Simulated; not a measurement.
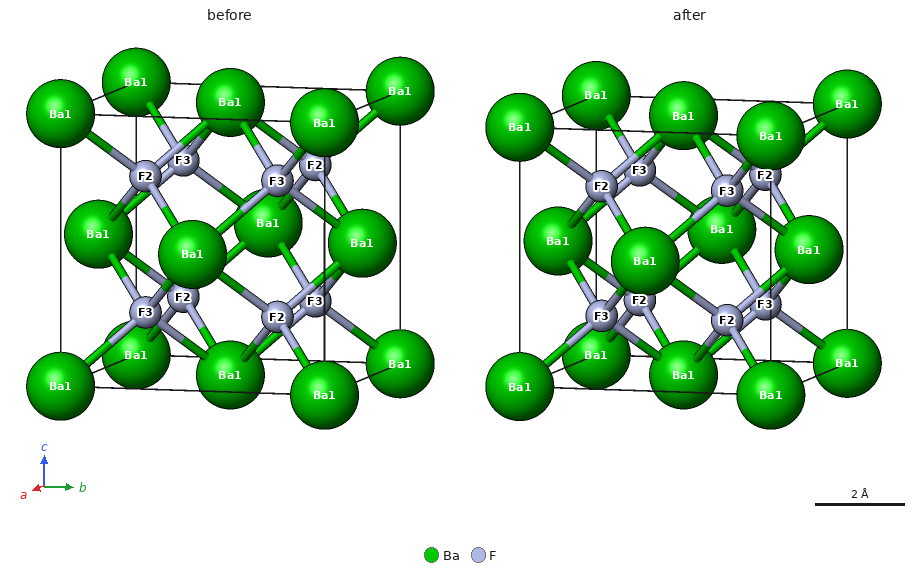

Left: a symmetric starting cell of BaF₂. Right: the same structure after one change, at the same scale. Style: ball-and-stick. Shown: the conventional cell (4 times the calculation's cell), slightly off an axis. Lengths and directions refer to the drawn axes.

Computed with an electronic-structure code, DFT PBE, scalar-relativistic, plane waves, PAW. (plane-wave cutoff 420 eV; k-point mesh 6 × 6 × 6; occupations gaussian; smearing width 0.02 eV; no spin polarisation)

What distinguishes the right structure from the left one?

The cell is strained by +1.1 % along a and −4.9 % across it (volume −8.5 %), the atoms keeping their fractional coordinates. No relaxation follows. The starting cell wasn't computed here and needn't be at equilibrium, so the pressure needn't be due to the change alone.

What does the change do?

Near-neighbour distances before and after: Ba–F 2.685 → 2.609 Å. The space group (tolerance 0.01 Å) goes from Fm-3m (No. 225) to I4/mmm (No. 139). The pressure is 7.7 GPa (not all of it need come from the change, since the unchanged cell can be under pressure at this level too). The principal stresses (compression positive) are 5.7 GPa along a and 8.7 GPa across it. All forces vanish by symmetry.

Timing: the PBE single point behind this (3 atoms in its input) took 3.9 s on one thread (processor not recorded). Command: `dft run input.yaml --threads 1 --pin off --max-ram 1331MiB --backend cpu --events-out ev --progress --plain --runs-dir out`. The program was a development build.
